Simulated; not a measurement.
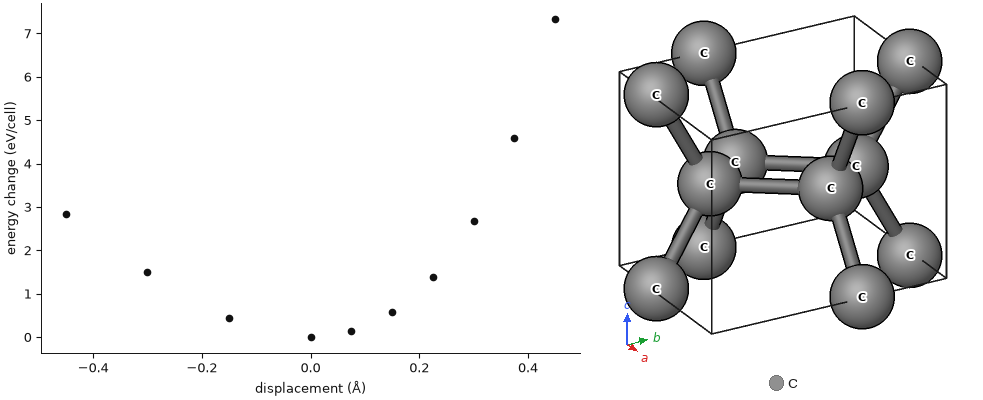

Plotted: energy change against displacement for C, space group Cmmm (No. 65). The cell is drawn beside the plot.

Starting cell:
```xyz
8
Lattice="2.1206 -4.3695 0.0000 2.1206 4.3695 0.0000 0.0000 0.0000 2.5047" Properties=species:S:1:pos:R:3 pbc="T T T"
C     3.4555    1.4558    0.0000
C     0.7857   -1.4558    0.0000
C     0.7857    1.4558    0.0000
C     3.4555   -1.4558    0.0000
C     1.3382   -0.7795    1.2524
C     2.9030    0.7795    1.2524
C     2.9030   -0.7795    1.2524
C     1.3382    0.7795    1.2524
```

How it was computed, with an electronic-structure code: one atom of a crystal moved along a line, all else fixed, by plane-wave density functional theory with PAW datasets, free energies less that of the undisturbed cell; scalar-relativistic. Level: r2SCAN, no spin polarisation.

| setting | value |
| --- | --- |
| wave cutoff | 500 eV |
| k mesh | 6×6×10 |
| occupations | Gaussian |
| smearing width | 0.05 eV |
| k shift | (0, 0, 0) (mesh steps) |
| start | relaxed |
| moved atom | 5 |
| direction | (−0.3619, −0.4429, −0.8203) (Cartesian unit vector) |

Is the given structure stable along this path?

Yes: the energy rises on both sides of the starting structure, which is therefore a minimum along this path.

What does the calculation give for the harmonic force constant k (E = k x²/2 near the start)?

44.2 eV/Å².

Note: gap closes along the scan on a mesh chosen for the insulator.

The computed values:

```
displacement (Å)  energy change (eV/cell)
          -0.450                     2.85
          -0.300                     1.49
          -0.150                     0.43
           0.000                     0.00
           0.075                     0.13
           0.150                     0.57
           0.225                     1.39
           0.300                     2.69
           0.375                     4.60
           0.450                     7.33
```

Run times: 10 of the runs behind this (r2SCAN single point; inputs of 8 atoms) took 2.9 to 16 s of wall time each (median 12 s), on 2 threads of Intel Xeon 6975P-C (Granite Rapids). Launch command: `dft run input.yaml --threads 2 --pin off --max-ram 5120MiB --backend cpu --events-out ev --progress --plain --runs-dir out`. The hosts were shared with other jobs. The program was a development build.
